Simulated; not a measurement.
## Geometry relaxation of Si$_{5}$O$_{12}$ (charge +2) (part 4 of 4)

The same run, continued: Si$_{5}$O$_{12}$ (defect cell, 17 atoms in the cell, total charge +2); DFT PBE, scalar-relativistic, plane waves, PAW, PAW set soft_1, no spin polarisation; cutoff 420 eV, 2×2×2 k-mesh, Fermi–Dirac smearing of 0.02 eV. The structure derives from a Materials Project entry. It belongs to a series of runs on one base structure; here: end point B relaxed.

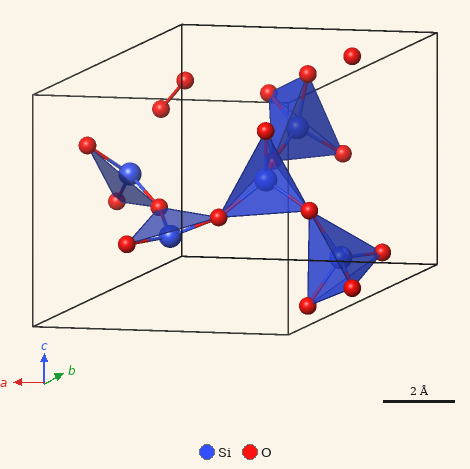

Figure 1. The geometry at step 29 of the log (polyhedral view of the cell of the calculation, seen at an oblique angle; polyhedra are completed across the faces of the cell).

### Trajectory as extended XYZ, continued
```
17
Lattice="7.3006 0.0000 0.0000 -3.6503 6.3225 0.0000 0.0000 0.0000 7.0051" Properties=species:S:1:pos:R:3:forces:R:3 step=22 energy=-9989.18567
Si    1.1682    4.8894    2.9188    0.0331   0.0191   0.0000
Si    2.6112   -1.4538    7.6828    0.0721  -0.0642  -0.0048
Si    0.0466    2.9883    5.1600   -0.0195   0.0945   0.0048
Si    4.6535    1.4837    4.1992    0.0815  -0.0075   0.0180
Si    3.6117    3.2882    1.6384    0.0342   0.0743  -0.0180
O     2.9584    2.3758    0.3194    0.0021  -0.0364  -0.0130
O    -2.3612    4.0624    1.0806   -0.0263  -0.0175   0.0385
O     4.0337    2.3289    2.9188   -0.0429  -0.0248   0.0000
O     2.4891    4.3836    2.0841   -0.0185  -0.0556  -0.0347
O     0.7709    2.4069    6.5415    0.0163  -0.0228   0.0537
O     3.5367    1.3742    5.5182   -0.0305   0.0200   0.0130
O    -0.1460    4.1307    6.4214   -0.0414  -0.0239   0.0000
O     2.4699   -0.5358   -0.7039   -0.0116   0.0255  -0.0537
O    -1.3127    2.2464    4.7570   -0.0283  -0.0140  -0.0385
O    -0.0748    5.1866    1.8984    0.0142   0.0182   0.0114
O     0.8040    3.6644    3.9392    0.0228   0.0032  -0.0114
O     5.0409   -0.0362    3.7535   -0.0574   0.0118   0.0347
17
Lattice="7.3006 0.0000 0.0000 -3.6503 6.3225 0.0000 0.0000 0.0000 7.0051" Properties=species:S:1:pos:R:3:forces:R:3 step=23 energy=-9989.19121
Si    1.1747    4.8932    2.9188   -0.0550  -0.0318   0.0000
Si    2.6181   -1.4571    7.6865   -0.0071   0.0320   0.0089
Si    0.0471    2.9959    5.1562    0.0242  -0.0221  -0.0089
Si    4.6516    1.4894    4.2064    0.0199   0.0559  -0.0248
Si    3.6156    3.2837    1.6312    0.0584  -0.0107   0.0248
O     2.9724    2.3620    0.2956    0.0105  -0.0060  -0.0368
O    -2.3521    4.0612    1.0990   -0.0102  -0.0174  -0.0029
O     4.0183    2.3200    2.9188   -0.0369  -0.0213   0.0000
O     2.4801    4.3700    2.0666    0.0154  -0.0085  -0.0216
O     0.7676    2.4023    6.5372   -0.0218   0.0056  -0.0270
O     3.5318    1.3932    5.5420    0.0001   0.0121   0.0368
O    -0.1533    4.1265    6.4214   -0.0031  -0.0018   0.0000
O     2.4642   -0.5364   -0.6996   -0.0060  -0.0217   0.0270
O    -1.3092    2.2549    4.7386   -0.0202  -0.0001   0.0029
O    -0.0699    5.2005    1.9001    0.0376  -0.0293  -0.0064
O     0.8186    3.6617    3.9375   -0.0066   0.0472   0.0064
O     5.0246   -0.0372    3.7710    0.0003   0.0176   0.0216
17
Lattice="7.3006 0.0000 0.0000 -3.6503 6.3225 0.0000 0.0000 0.0000 7.0051" Properties=species:S:1:pos:R:3:forces:R:3 step=24 energy=-9989.21180
Si    1.1835    4.8983    2.9188    0.0017   0.0010   0.0000
Si    2.6276   -1.4657    7.6954   -0.1473   0.0890  -0.0253
Si    0.0445    3.0084    5.1473    0.0034  -0.1720   0.0253
Si    4.6409    1.5066    4.2200    0.1202   0.0428  -0.0770
Si    3.6252    3.2658    1.6176    0.0971   0.0827   0.0770
O     3.0038    2.3579    0.2236    0.0234  -0.1551  -0.2944
O    -2.3363    4.0489    1.1222    0.0339  -0.0205  -0.0177
O     3.9877    2.3023    2.9188   -0.0528  -0.0305   0.0000
O     2.4706    4.3436    2.0400    0.0169   0.0157   0.0126
O     0.7583    2.3976    6.5240   -0.0525   0.0397  -0.1333
O     3.5439    1.4224    5.6140   -0.1226   0.0978   0.2944
O    -0.1575    4.1241    6.4214    0.0213   0.0123   0.0000
O     2.4555   -0.5421   -0.6864    0.0081  -0.0653   0.1333
O    -1.3120    2.2747    4.7154   -0.0008   0.0397   0.0177
O    -0.0631    5.2104    1.9059    0.0367  -0.0315  -0.0643
O     0.8305    3.6626    3.9317   -0.0090   0.0475   0.0643
O     4.9970   -0.0322    3.7976    0.0220   0.0068  -0.0126
17
Lattice="7.3006 0.0000 0.0000 -3.6503 6.3225 0.0000 0.0000 0.0000 7.0051" Properties=species:S:1:pos:R:3:forces:R:3 step=25 energy=-9989.66286
Si    1.2095    4.9133    2.9188    0.0461   0.0266   0.0000
Si    2.6450   -1.4836    7.7149   -0.0820   0.2862  -0.0699
Si    0.0377    3.0325    5.1278    0.2069  -0.2141   0.0699
Si    4.6185    1.5489    4.2519    0.3498  -0.3702  -0.9628
Si    3.6507    3.2253    1.5857   -0.1457   0.4880   0.9628
O     3.0733    2.3313    0.0430    0.6120  -0.8399  -2.0649
O    -2.2994    4.0205    1.1728   -0.2626  -0.3457  -0.0336
O     3.9228    2.2648    2.9188   -0.0059  -0.0034   0.0000
O     2.4502    4.2873    1.9717    0.1294  -0.0168   0.0643
O     0.7346    2.3902    6.4894   -0.0959   0.0252  -0.2213
O     3.5556    1.4959    5.7946   -0.4214   0.9499   2.0649
O    -0.1670    4.1185    6.4214    0.0645   0.0372   0.0000
O     2.4373   -0.5590   -0.6518   -0.0261  -0.0957   0.2213
O    -1.3181    2.3209    4.6648   -0.4307  -0.0545   0.0336
O    -0.0489    5.2369    1.9175    0.0572  -0.0866  -0.1452
O     0.8605    3.6617    3.9201   -0.0463   0.0928   0.1452
O     4.9380   -0.0216    3.8659    0.0502   0.1204  -0.0643
17
Lattice="7.3006 0.0000 0.0000 -3.6503 6.3225 0.0000 0.0000 0.0000 7.0051" Properties=species:S:1:pos:R:3:forces:R:3 step=26 energy=-9990.18877
Si    1.2250    4.9222    2.9188   -0.5433  -0.3137   0.0000
Si    2.6461   -1.4837    7.7195    0.2574   0.2959  -0.2426
Si    0.0381    3.0334    5.1232    0.3849   0.0750   0.2426
Si    4.6303    1.5652    4.2266    0.4931  -1.2450  -1.7245
Si    3.6706    3.2273    1.6110   -0.8316   1.0495   1.7245
O     3.1294    2.3100   -0.1418   -1.1064   2.4659   1.4341
O    -2.2910    4.0123    1.2162   -0.3029  -0.5568  -0.1681
O     3.8906    2.2462    2.9188   -0.0551  -0.0318   0.0000
O     2.4170    4.2512    1.9175    0.3737   0.0439   0.1981
O     0.7201    2.3822    6.4642    0.1337  -0.2707  -0.0908
O     3.5653    1.5551    5.9794    1.5823  -2.1911  -1.4341
O    -0.1740    4.1145    6.4214    0.0251   0.0145   0.0000
O     2.4232   -0.5675   -0.6266   -0.1676   0.2511   0.0908
O    -1.3210    2.3323    4.6214   -0.6336   0.0161   0.1681
O    -0.0432    5.2601    1.9164    0.2068  -0.1678   0.0234
O     0.8835    3.6550    3.9212   -0.0419   0.2630  -0.0234
O     4.8902   -0.0324    3.9201    0.2249   0.3017  -0.1981
17
Lattice="7.3006 0.0000 0.0000 -3.6503 6.3225 0.0000 0.0000 0.0000 7.0051" Properties=species:S:1:pos:R:3:forces:R:3 step=27 energy=-9991.06126
Si    1.1888    4.9013    2.9188   -1.4160  -0.8175   0.0000
Si    2.6177   -1.4805    7.7082   -0.1251   0.0244  -0.4942
Si    0.0267    3.0072    5.1345   -0.0414  -0.1205   0.4942
Si    4.6816    1.4751    4.1105   -0.0559   0.7280  -0.3334
Si    3.6183    3.3169    1.7271    0.6025  -0.4124   0.3334
O     3.1830    2.4733   -0.2333    0.3373   0.0377  -1.5053
O    -2.3485    4.0281    1.2229    0.1823  -0.0831  -0.2771
O     3.8888    2.2452    2.9188   -0.2389  -0.1379   0.0000
O     2.4046    4.2940    2.0115    0.1720   0.4191  -0.2274
O     0.7359    2.3455    6.4553    0.1081  -0.2834  -0.1612
O     3.7334    1.5199    6.0709    0.2013   0.2733   1.5053
O    -0.1794    4.1114    6.4214   -0.1247  -0.0720   0.0000
O     2.3992   -0.5355   -0.6177   -0.1913   0.2353   0.1612
O    -1.3361    2.2745    4.6147    0.0192   0.1994   0.2771
O    -0.0673    5.2148    1.9120    0.1227  -0.0715   0.0259
O     0.8323    3.6568    3.9256   -0.0006   0.1420  -0.0259
O     4.9210   -0.0645    3.8261    0.4490  -0.0606   0.2274
17
Lattice="7.3006 0.0000 0.0000 -3.6503 6.3225 0.0000 0.0000 0.0000 7.0051" Properties=species:S:1:pos:R:3:forces:R:3 step=28 energy=-9991.31092
Si    1.1456    4.8764    2.9188   -0.9385  -0.5419   0.0000
Si    2.6044   -1.4797    7.6802   -0.0595   0.0119  -0.0242
Si    0.0207    2.9953    5.1625   -0.0194  -0.0575   0.0242
Si    4.7060    1.4704    4.0556    0.5666  -0.1436   0.8275
Si    3.6264    3.3403    1.7820    0.1589   0.5625  -0.8275
O     3.2073    2.5780   -0.3970    1.0925  -1.6924   0.0037
O    -2.3564    4.0197    1.2061    0.1603  -0.0969  -0.1609
O     3.8882    2.2449    2.9188   -0.4284  -0.2473   0.0000
O     2.3917    4.2953    2.0250    0.1218   0.4422  -0.0207
O     0.7520    2.3118    6.4499    0.2373  -0.2209  -0.0990
O     3.8363    1.4886    6.2346   -0.9194   1.7923  -0.0037
O    -0.1761    4.1133    6.4214   -0.1177  -0.0679   0.0000
O     2.3781   -0.5047   -0.6123   -0.0727   0.3159   0.0990
O    -1.3473    2.2719    4.6315   -0.0038   0.1873   0.1609
O    -0.0892    5.1866    1.9088   -0.1584   0.0180  -0.2590
O     0.7969    3.6519    3.9288   -0.0636  -0.1462   0.2590
O     4.9156   -0.0764    3.8126    0.4438  -0.1157   0.0207
17
Lattice="7.3006 0.0000 0.0000 -3.6503 6.3225 0.0000 0.0000 0.0000 7.0051" Properties=species:S:1:pos:R:3:forces:R:3 step=29 energy=-9991.06210 accepted=F
Si    1.1060    4.8535    2.9188    1.2120   0.6997   0.0000
Si    2.6124   -1.4777    7.6514    0.6373   0.5314   0.3961
Si    0.0264    3.0012    5.1913    0.7789   0.2862  -0.3961
Si    4.6747    1.5590    4.1479    0.5587  -2.7941  -0.2644
Si    3.6875    3.2689    1.6897   -2.1404   1.8809   0.2644
O     3.1885    2.5258   -0.3259    0.5854  -0.3166  -0.2816
O    -2.3049    3.9998    1.1448   -0.7207  -0.7543   0.0704
O     3.9044    2.2542    2.9188   -0.1014  -0.0586   0.0000
O     2.3973    4.2679    1.9492    0.4175  -0.2341   0.4452
O     0.7736    2.3016    6.4602    0.2106  -0.2353   0.0662
O     3.7817    1.4984    6.1635    0.0185   0.6653   0.2816
O    -0.1657    4.1193    6.4214    0.1732   0.1000   0.0000
O     2.3800   -0.4808   -0.6226   -0.0985   0.3000  -0.0662
O    -1.3388    2.3264    4.6928   -1.0136  -0.2470  -0.0704
O    -0.1079    5.1896    1.9088   -0.3959   0.0802  -0.5042
O     0.7901    3.6342    3.9288   -0.1285  -0.3829   0.5042
O     4.8948   -0.0578    3.8884    0.0060   0.4786  -0.4452
17
Lattice="7.3006 0.0000 0.0000 -3.6503 6.3225 0.0000 0.0000 0.0000 7.0051" Properties=species:S:1:pos:R:3:forces:R:3 step=30 energy=-9991.38748
Si    1.1317    4.8684    2.9188   -0.8218  -0.4744   0.0000
Si    2.5954   -1.4774    7.6762   -0.0188  -0.0052  -0.0690
Si    0.0182    2.9864    5.1665   -0.0139  -0.0137   0.0690
Si    4.6979    1.4653    4.0669    0.4822  -0.0532   0.5631
Si    3.6180    3.3359    1.7707    0.1950   0.4442  -0.5631
O     3.2673    2.6011   -0.3826    0.7367  -1.3748  -0.0680
O    -2.3629    4.0190    1.1986    0.1165  -0.0898  -0.1069
O     3.8779    2.2389    2.9188   -0.3158  -0.1824   0.0000
O     2.3808    4.2936    2.0174    0.1545   0.3568  -0.0100
O     0.7565    2.2998    6.4479    0.2293  -0.1472  -0.1009
O     3.8863    1.5290    6.2202   -0.8222   1.3254   0.0680
O    -0.1822    4.1098    6.4214   -0.1311  -0.0757   0.0000
O     2.3699   -0.4948   -0.6103   -0.0128   0.2722   0.1009
O    -1.3512    2.2667    4.6390   -0.0195   0.1458   0.1069
O    -0.1015    5.1850    1.9079   -0.1072   0.0191  -0.1896
O     0.7893    3.6421    3.9297   -0.0371  -0.1024   0.1896
O     4.9088   -0.0850    3.8203    0.3863  -0.0446   0.0100
17
Lattice="7.3006 0.0000 0.0000 -3.6503 6.3225 0.0000 0.0000 0.0000 7.0051" Properties=species:S:1:pos:R:3:forces:R:3 step=31 energy=-9991.50625
Si    1.0903    4.8444    2.9188   -0.3063  -0.1768   0.0000
Si    2.5875   -1.4576    7.6475    0.0260   0.0914  -0.1058
Si    0.0314    2.9697    5.1952    0.0922  -0.0232   0.1058
Si    4.7196    1.4586    4.0720    0.1108  -0.0589  -0.0165
Si    3.6230    3.3580    1.7656    0.0044   0.1254   0.0165
O     3.2803    2.5840   -0.3580    0.3348  -0.6295  -0.2977
O    -2.3642    4.0302    1.1673   -0.1206  -0.1586  -0.0699
O     3.8797    2.2399    2.9188   -0.0301  -0.0174   0.0000
O     2.3680    4.3078    2.0095    0.1968   0.1358   0.0674
O     0.8268    2.2352    6.4182   -0.0362   0.1207  -0.0908
O     3.8779    1.5488    6.1956   -0.3778   0.6047   0.2977
O    -0.1838    4.1089    6.4214   -0.1315  -0.0759   0.0000
O     2.3492   -0.4016   -0.5805    0.0864  -0.0917   0.0908
O    -1.3421    2.2599    4.6703   -0.1977  -0.0251   0.0699
O    -0.1289    5.1794    1.8992    0.0792   0.0173   0.0531
O     0.7708    3.6211    3.9384    0.0546   0.0600  -0.0531
O     4.9147   -0.1031    3.8281    0.2160   0.1025  -0.0674
17
Lattice="7.3006 0.0000 0.0000 -3.6503 6.3225 0.0000 0.0000 0.0000 7.0051" Properties=species:S:1:pos:R:3:forces:R:3 step=32 energy=-9991.53947
Si    1.0778    4.8372    2.9188    0.2152   0.1242   0.0000
Si    2.5801   -1.4552    7.6502   -0.0312  -0.1265  -0.3470
Si    0.0298    2.9620    5.1926   -0.1252   0.0363   0.3470
Si    4.7349    1.4503    4.0600   -0.0041   0.0405  -0.0670
Si    3.6234    3.3754    1.7776    0.0330  -0.0239   0.0670
O     3.2568    2.5585   -0.3698   -0.0883   0.1614   0.0246
O    -2.3713    3.9940    1.1171    0.0328   0.0538   0.0576
O     3.8876    2.2445    2.9188   -0.0349  -0.0202   0.0000
O     2.3998    4.3558    2.0368   -0.0079  -0.0011   0.0591
O     0.8368    2.2660    6.4227   -0.0464  -0.0672  -0.0683
O     3.8441    1.5412    6.2074    0.0957  -0.1571  -0.0246
O    -0.2110    4.0931    6.4214    0.0954   0.0551   0.0000
O     2.3808   -0.4083   -0.5851   -0.0814  -0.0066   0.0683
O    -1.3770    2.2719    4.7205    0.0630   0.0015  -0.0576
O    -0.1290    5.1722    1.8970   -0.0838   0.0192   0.0858
O     0.7644    3.6247    3.9406   -0.0253  -0.0821  -0.0858
O     4.9722   -0.0996    3.8008   -0.0049  -0.0063  -0.0591
17
Lattice="7.3006 0.0000 0.0000 -3.6503 6.3225 0.0000 0.0000 0.0000 7.0051" Properties=species:S:1:pos:R:3:forces:R:3 step=33 energy=-9991.54068
Si    1.0899    4.8442    2.9188   -0.0504  -0.0291   0.0000
Si    2.5947   -1.4738    7.6428   -0.0386   0.0320   0.1420
Si    0.0210    2.9839    5.1999    0.0084  -0.0494  -0.1420
Si    4.7427    1.4570    4.0490    0.0015   0.0717  -0.0066
Si    3.6332    3.3788    1.7886    0.0629  -0.0345   0.0066
O     3.2395    2.5513   -0.3695    0.1002  -0.1216  -0.1000
O    -2.3400    3.9628    1.1358   -0.0935  -0.0647  -0.0028
O     3.8662    2.2322    2.9188   -0.0112  -0.0065   0.0000
O     2.4184    4.3719    2.0439    0.0315  -0.0249  -0.0031
O     0.8059    2.2128    6.3937    0.0947   0.0744   0.0843
O     3.8293    1.5298    6.2071   -0.0552   0.1476   0.1000
O    -0.1524    4.1270    6.4214   -0.1427  -0.0824   0.0000
O     2.3193   -0.4085   -0.5561    0.1118   0.0448  -0.0843
O    -1.3884    2.3146    4.7018   -0.1028  -0.0486   0.0028
O    -0.1366    5.1740    1.9096    0.0714  -0.0236  -0.0160
O     0.7622    3.6171    3.9280    0.0152   0.0736   0.0160
O     4.9954   -0.0916    3.7937   -0.0059   0.0397   0.0031
17
Lattice="7.3006 0.0000 0.0000 -3.6503 6.3225 0.0000 0.0000 0.0000 7.0051" Properties=species:S:1:pos:R:3:forces:R:3 step=34 energy=-9991.55155
Si    1.0901    4.8443    2.9188   -0.0441  -0.0254   0.0000
Si    2.5852   -1.4682    7.6463   -0.0153   0.0153   0.0001
Si    0.0211    2.9730    5.1964    0.0056  -0.0209  -0.0001
Si    4.7354    1.4553    4.0517    0.0148   0.0118  -0.0146
Si    3.6280    3.3734    1.7859    0.0176   0.0069   0.0146
O     3.2538    2.5593   -0.3723   -0.0064   0.0011  -0.0027
O    -2.3548    3.9744    1.1352    0.0285   0.0194  -0.0168
O     3.8657    2.2319    2.9188   -0.0263  -0.0152   0.0000
O     2.4174    4.3677    2.0486    0.0031  -0.0172  -0.0073
O     0.8227    2.2391    6.4073   -0.0128   0.0141  -0.0314
O     3.8433    1.5383    6.2099   -0.0023  -0.0061   0.0027
O    -0.1926    4.1038    6.4214    0.0123   0.0071   0.0000
O     2.3505   -0.4071   -0.5697    0.0058  -0.0182   0.0314
O    -1.3858    2.2960    4.7024    0.0310   0.0150   0.0168
O    -0.1298    5.1656    1.9020   -0.0064   0.0142  -0.0053
O     0.7584    3.6272    3.9356    0.0091  -0.0127   0.0053
O     4.9913   -0.0903    3.7890   -0.0133   0.0113   0.0073
17
Lattice="7.3006 0.0000 0.0000 -3.6503 6.3225 0.0000 0.0000 0.0000 7.0051" Properties=species:S:1:pos:R:3:forces:R:3 step=35 energy=-9991.55191
Si    1.0859    4.8419    2.9188   -0.0015  -0.0009   0.0000
Si    2.5854   -1.4664    7.6452   -0.0058  -0.0073   0.0062
Si    0.0227    2.9722    5.1975   -0.0092  -0.0014  -0.0062
Si    4.7378    1.4551    4.0492    0.0174   0.0047   0.0187
Si    3.6290    3.3755    1.7884    0.0128   0.0127  -0.0187
O     3.2542    2.5597   -0.3730    0.0058  -0.0147  -0.0041
O    -2.3558    3.9772    1.1326   -0.0058  -0.0037   0.0099
O     3.8645    2.2312    2.9188   -0.0001  -0.0001   0.0000
O     2.4140    4.3647    2.0487    0.0025   0.0002  -0.0050
O     0.8266    2.2390    6.4051    0.0008  -0.0024   0.0083
O     3.8438    1.5384    6.2106   -0.0098   0.0123   0.0041
O    -0.1894    4.1056    6.4214   -0.0003  -0.0002   0.0000
O     2.3523   -0.4036   -0.5675   -0.0017   0.0019  -0.0083
O    -1.3838    2.2937    4.7050   -0.0061  -0.0032  -0.0099
O    -0.1330    5.1681    1.9031    0.0007  -0.0017   0.0015
O     0.7589    3.6232    3.9345   -0.0011   0.0014  -0.0015
O     4.9869   -0.0917    3.7889    0.0014   0.0021   0.0050
```

This output came from the following input.

### Input
```yaml
crystal:
  lattice:
    - [7.300551, 0.0, 0.0]
    - [-3.650275, 6.322462, 0.0]
    - [0.0, 0.0, 7.005124]
  atoms:
    - { symbol: Si, position: [0.53385831, 0.76692921, 0.41666665] }
    - { symbol: Si, position: [0.23307081, -0.23307083, 1.08333329] }
    - { symbol: Si, position: [0.2330708, 0.46614166, 0.74999997] }
    - { symbol: Si, position: [0.76692913, 0.23307083, 0.58333331] }
    - { symbol: Si, position: [0.76692912, 0.53385838, 0.24999999] }
    - { symbol: O, position: [0.61232599, 0.38767397, 0.08333333] }
    - { symbol: O, position: [-1.0e-08, 0.68289714, 0.16666666] }
    - { symbol: O, position: [0.77534786, 0.38767397, 0.41666665] }
    - { symbol: O, position: [0.68289706, 0.68289714, 0.33333332] }
    - { symbol: O, position: [0.31710285, 0.31710289, 0.8333333] }
    - { symbol: O, position: [0.612326, 0.22465209, 0.74999997] }
    - { symbol: O, position: [0.22465205, 0.61232606, 0.91666663] }
    - { symbol: O, position: [0.31710286, 0.0, 0.0] }
    - { symbol: O, position: [-1.0e-08, 0.31710289, 0.66666664] }
    - { symbol: O, position: [0.38767392, 0.77534795, 0.24999999] }
    - { symbol: O, position: [0.38767392, 0.61232606, 0.58333331] }
    - { symbol: O, position: [0.68289707, 0.0, 0.49999998] }
total_charge: 2
basis:
  ecutwfc: 420.0
kpoints:
  mp_grid: { grid: [2, 2, 2] }
hamiltonian:
  xc: pbe
  pseudopotentials: { kind: paw, paw: { folder: soft_1 } }
scf:
  occupations: { method: fermi_dirac, width: 0.02 }
  lower_state_search: "off"
relax:
  f_tol: 0.03
  max_steps: 60
  adjacent_minimum: "off"
```

Command:
```bash
dft run input.yaml --threads 1 --pin off --max-ram 3072MiB --backend cpu --events-out ev --progress --plain --runs-dir out
```

### Results in brief

```tsv
quantity	value
outcome	converged
electrons treated	90
free energy	−9991.5519 eV
Fermi energy	−0.469 eV
final volume	323.34 Å³
largest force (length of the vector) at the end	0.026 eV/Å
hardware	1 thread of Arm Neoverse V2, 24 GiB of memory available, shared host
wall time	3.8 min
peak memory	0.5 GiB
```

The cell is charged and computed with a neutralising background, so its energy and pressure depend on the cell and aren't those of a real crystal. The k-point mesh may be coarse for a cell of this size, so the results may not be converged.
